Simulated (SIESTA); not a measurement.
**Energy of Y along an even scaling of the cell**

System: Y (Fm-3m, 1 atom in the cell).
Method: Kohn-Sham DFT of a periodic cell, PBE, PseudoDojo 0.4 standard NC, numerical atomic orbitals, no spin polarisation (SIESTA 5.4.2).

The 7 runs differ only in the geometry, by an even scaling of the cell at fixed fractional positions. The structure derives from a Materials Project entry.

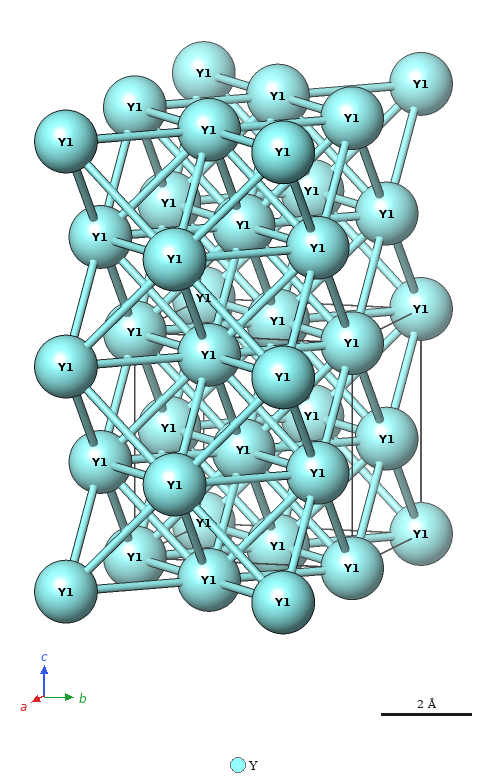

Figure 1. The structure of run 4 (ball-and-stick view of the cell 4 times as large as that of the calculation, set on its symmetry axes, repeated 2 × 1 × 2, seen slightly off an axis; atoms are numbered from 1 in the order of the input).

**The input of run 4**
```
SystemName                      Y
SystemLabel                     Y
NumberOfSpecies                 1
NumberOfAtoms                   1
%block ChemicalSpeciesLabel
  1  39 Y
%endblock ChemicalSpeciesLabel

UseStructFile                   true

%block kgrid.MonkhorstPack
    9   0   0  0.0
    0   9   0  0.0
    0   0   9  0.0
%endblock kgrid.MonkhorstPack
XC.Functional                   GGA
XC.Authors                      PBE
PAO.BasisSize                   DZP
PAO.EnergyShift                 0.002 Ry
Mesh.Cutoff                     800 Ry
OccupationFunction              FD
ElectronicTemperature           0.05 eV
MaxSCFIterations                120
SCF.MustConverge                false
SCF.Mixer.Method                Pulay
SCF.Mixer.Weight                0.25
SCF.Mixer.History               8
SCF.DM.Tolerance                5.0e-05
SCF.H.Tolerance                 1.0e-03 eV
WriteForces                     true
Charge.Mulliken                 end
Charge.Hirshfeld                end
Charge.Voronoi                  end
SaveRho                         true
SaveElectrostaticPotential      true
%block PAO.Basis
  Y 5
  n=4 0 1
    3.797
  n=5 0 2
    9.500 0.000
  n=4 1 1
    4.458
  n=5 1 1
    9.500
  n=4 2 2
    8.826 0.000
%endblock PAO.Basis
```

**File Y.STRUCT_IN of run 4**
```
   0.0000000000     2.5519910612     2.5519910612
   2.5519910612     0.0000000000     2.5519910612
   2.5519910612     2.5519910612     0.0000000000
1
1  39    0.0000000000     0.0000000000     0.0000000000
```

Command:
```bash
siesta Y.fdf > Y.out 2>&1
```

Lattice vectors (Å) and fractional positions of run 4:
```
   0.000000    2.551991    2.551991
   2.551991    0.000000    2.551991
   2.551991    2.551991    0.000000
Y   0.000000  0.000000  0.000000
```

Run 3 has the same physical settings and fractional positions; its lattice vectors (Å) are:
```
   0.000000    2.534863    2.534863
   2.534863    0.000000    2.534863
   2.534863    2.534863    0.000000
```

**Results, with one run withheld**

| run | volume per atom (Å³) | free energy per atom, from the lowest run given (meV) | pressure (GPa) |
| --- | --- | --- | --- |
| 1 | 31.246 | 5.20 | 1.72 |
| 2 | 31.911 | 0.00 | 0.81 |
| 3 | 32.576 | ? | ? |
| 4 | 33.240 | 0.03 | −0.76 |
| 5 | 33.905 | 4.65 | −1.45 |
| 6 | 34.570 | 12.02 | −2.08 |
| 7 | 35.235 | 21.90 | −2.67 |

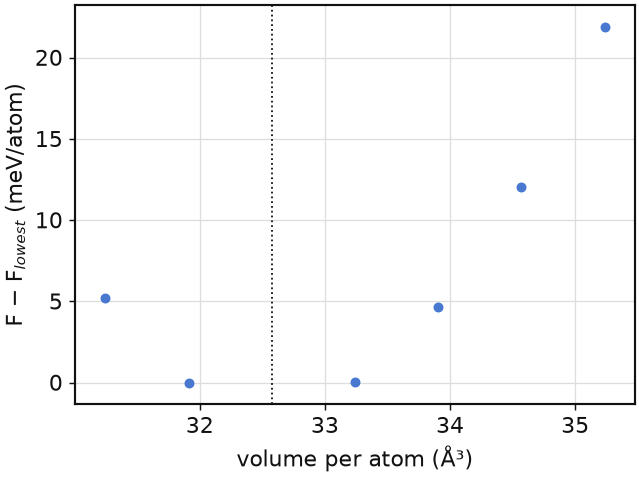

Figure 2. Free energy per atom of the runs given; the dotted line marks run 3.

What should run 3 give?

A cubic polynomial in V^(−2/3) (the Birch–Murnaghan form), fitted to the 6 runs given, misses them by at most 0.01 meV per atom. With x = V^(−2/3) − 0.09661 Å⁻², it reads F = 0.33066 − 2687.2 x + 9.3081e+05 x² − 3.0699e+06 x³ (meV per atom). At run 3 it gives −1.62 meV per atom, and the run itself gives −1.62. The slope of the fit gives a pressure −dF/dV of −0.01 GPa there, and the run prints −0.01 GPa. The fit has its minimum at 32.564 Å³ per atom, where V d²F/dV² gives 38.6 GPa: the bulk modulus at this level, since symmetry fixes the shape and the positions.

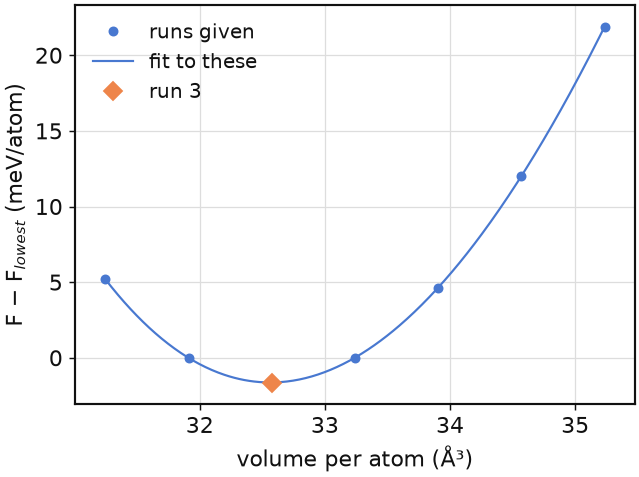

Figure 3. The fit and the withheld run.

**Some lines of the output (run 3)**
```
[...]
outcell: Cell volume (Ang**3)        :     32.5757
stepf: Fermi-Dirac step function
siesta: Etot    =     -1109.934539
siesta: FreeEng =     -1109.946444
        iscf     Eharris(eV)        E_KS(eV)     FreeEng(eV)     dDmax    Ef(eV) dHmax(eV)
siesta: E_KS(eV) =            -1109.9720
siesta: E_KS - E_eggbox =     -1109.9720
siesta: Etot    =     -1109.971986
siesta: FreeEng =     -1109.985689
siesta:         Fermi =      -5.544876
siesta: Cell volume =         32.575682 Ang**3
    Orbital volume contribution        =           2.359316 eV
```

Notes: With a small basis of atomic orbitals these values can differ much from converged plane-wave results.

Run times: 7 timed runs behind this (PBE single point) took 32 to 41 s of wall time each (median 36 s), on one thread of Arm Neoverse V1. The hosts were shared, so the times are rough.
